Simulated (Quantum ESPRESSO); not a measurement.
## Energy of CuPd along an even scaling of the cell

System: CuPd (Cmmm, 2 atoms in the cell).
Method: Kohn-Sham DFT of a periodic cell, LDA, GBRV 1.5 LDA, no spin polarisation (Quantum ESPRESSO 7.5).

The 7 runs differ only in the geometry, by an even scaling of the cell at fixed fractional positions. The structure derives from a Materials Project entry.

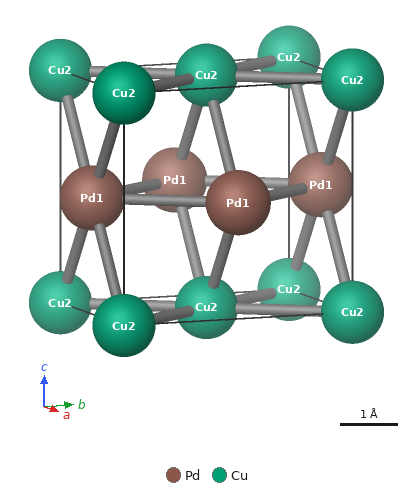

Figure 1. The structure of run 4 (ball-and-stick view of the cell 2 times as large as that of the calculation, set on its symmetry axes, seen slightly off an axis; atoms are numbered from 1 in the order of the input).

### Input of run 4
```
&CONTROL
  calculation = 'scf'
  prefix = 'pwscf'
  outdir = './tmp'
  pseudo_dir = './pseudo'
  tprnfor = .true.
  tstress = .true.
  disk_io = 'nowf'
/
&SYSTEM
  ibrav = 0
  nat = 2
  ntyp = 2
  ecutwfc = 56
  ecutrho = 448
  nbnd = 25
  occupations = 'smearing'
  smearing = 'fd'
  degauss = 0.00367493
/
&ELECTRONS
  conv_thr = 4d-10
  electron_maxstep = 120
  mixing_beta = 0.5
/
ATOMIC_SPECIES
Pd   106.4200 pd_lda_v1.4.uspp.F.UPF
Cu    63.5460 cu_lda_v1.2.uspp.F.UPF
CELL_PARAMETERS angstrom
   1.5173270000   -2.1969700000    0.0000000000
   1.5173270000    2.1969700000    0.0000000000
   0.0000000000    0.0000000000    4.1879990000
ATOMIC_POSITIONS crystal
Pd     0.5000000000    0.5000000000    0.5000000000
Cu     0.0000000000    0.0000000000    0.0000000000
K_POINTS automatic
11 11 7 0 0 0
```

Command:
```bash
OMP_NUM_THREADS=1 mpirun -n 2 pw.x -nk 2 -in pw.in > pw.out
```

Lattice vectors (Å) and fractional positions of run 4:
```
   1.517327   -2.196970    0.000000
   1.517327    2.196970    0.000000
   0.000000    0.000000    4.187999
Pd  0.500000  0.500000  0.500000
Cu  0.000000  0.000000  0.000000
```

Run 5 differs from it as follows:
```diff
-   1.5173270000   -2.1969700000    0.0000000000
-   1.5173270000    2.1969700000    0.0000000000
-   0.0000000000    0.0000000000    4.1879990000
+   1.5273758160   -2.2115198942    0.0000000000
+   1.5273758160    2.2115198942    0.0000000000
+   0.0000000000    0.0000000000    4.2157349010
```

### Results, with one run withheld

```tsv
run	volume per atom (Å³)	free energy per atom, from the lowest run given (meV)	pressure (GPa)
1	13.123	0.00	−4.10
2	13.402	9.83	−7.70
3	13.682	25.53	−10.85
4	13.961	46.37	−13.58
5	14.240	?	?
6	14.519	100.89	−18.02
7	14.798	133.46	−19.80
```

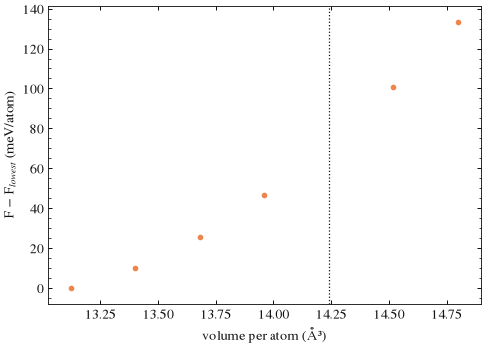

Figure 2. Free energy per atom of the runs given; the dotted line marks run 5.

Estimate the energy of run 5 from the others.

A cubic polynomial in V^(−2/3) (the Birch–Murnaghan form), fitted to the 6 runs given, misses them by at most 0.02 meV per atom. With x = V^(−2/3) − 0.17303 Å⁻², it reads F = 40.918 − 9528 x + 4.9926e+05 x² + 1.7999e+06 x³ (meV per atom). At run 5 it gives 71.68 meV per atom, and the run itself gives 71.70. The slope of the fit gives a pressure −dF/dV of −15.70 GPa there, and the run prints −15.97 GPa. The two needn't agree exactly: the fit is approximate, and the printed stress carries an error of its own. The fit has no minimum inside this range.

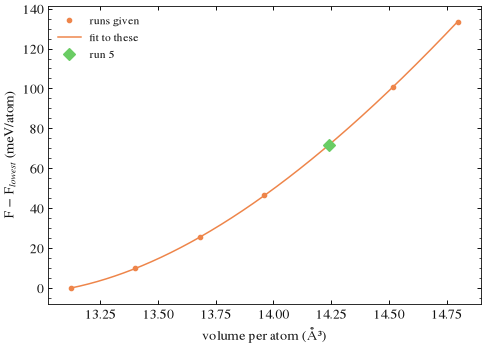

Figure 3. The fit and the withheld run.

### Some lines of the output (run 5)
```
[...]
     total energy              =    -602.18544779 Ry
     total energy              =    -602.32648552 Ry
     total energy              =    -602.33757208 Ry
     total energy              =    -602.33951047 Ry
     total energy              =    -602.34024676 Ry
     total energy              =    -602.34027221 Ry
     total energy              =    -602.34028651 Ry
     total energy              =    -602.34028751 Ry
     total energy              =    -602.34028756 Ry
     the Fermi energy is    15.4085 ev
!    total energy              =    -602.34028757 Ry
     The total energy is F=E-TS. E is the sum of the following terms:
     Computing stress (Cartesian axis) and pressure
          total   stress  (Ry/bohr**3)                   (kbar)     P=     -159.68
```

Notes on the run: negative rho.

Time and hardware: 7 timed runs behind this (LDA single point; inputs of 2 atoms) took 66 to 81 s of wall time each (median 75 s), on 2 MPI ranks of AMD EPYC (Zen 3). The hosts were shared with other jobs, which can slow a run.
